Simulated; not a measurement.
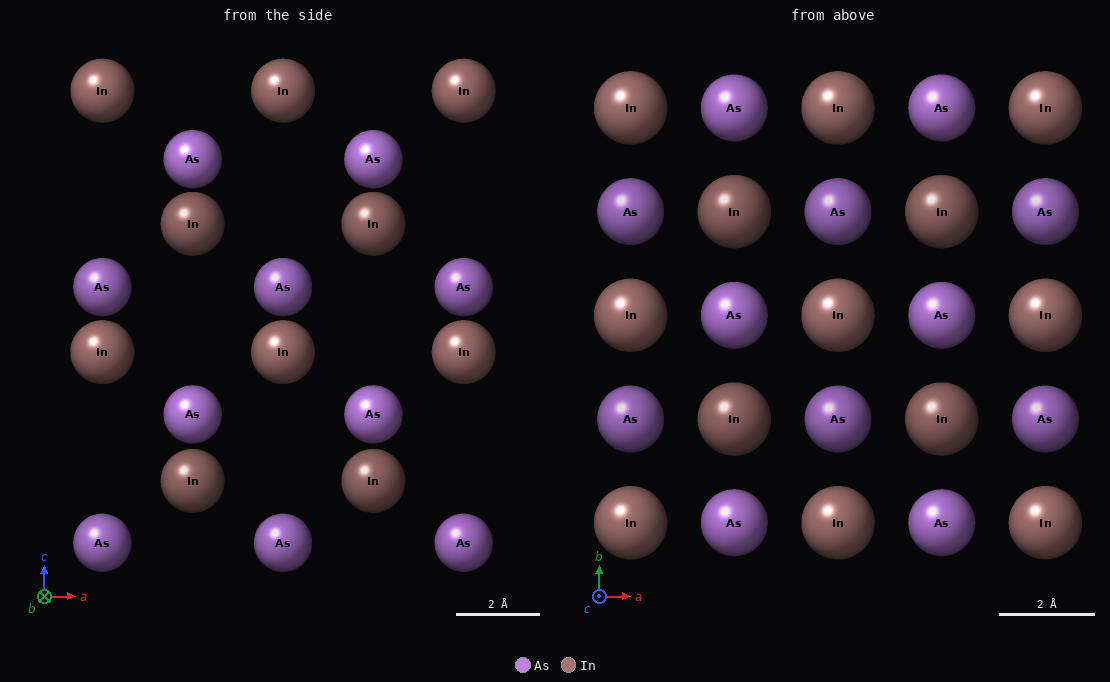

A spheres-only picture of a periodic slab, seen from the side and from above. The surface normal points up in side views; the vacuum is left out. 2×2 cells are drawn in the plane, with atoms at the edges repeated.

The cell holds 4 In, 4 As. The slab was cut from bulk InAs (F-43m).

### With which atoms do the two faces end?

The top face ends in In, the bottom face in As. The faces differ, so the slab can carry a dipole.

### What is its extent along the surface normal?

About 11 Å from the lowest to the highest atom.

### How are the atomic planes stacked?

Eight planes: In / As / In / As / In / As / In / As.

### Which lattice plane is parallel to the surface?

(1 0 0).

Computational set-up: DFT PBE, scalar-relativistic, plane waves, PAW, 420 eV cutoff, the zone sampled with 8×8×1 points, Gaussian smearing of 0.1 eV, no spin polarisation.

### Give the work function of each face.

4.35 eV at the top and 5.69 eV at the bottom.

The structure was taken from a structure based on an entry of the Crystallography Open Database, from which, or from its relaxed cell, a slab was cut. The atoms were relaxed in a fixed cell with DFT PBE, scalar-relativistic, plane waves, PAW.

The PBE relaxation behind this (8 atoms in its input) needed 4 min on one thread of Intel Xeon Platinum 8488C (Sapphire Rapids), with a peak memory of 1 GiB. Command: `dft run input.yaml --threads 1 --pin off --max-ram 2560MiB --backend cpu --events-out ev --progress --plain --runs-dir out`. The host was shared, and the program was a development build.
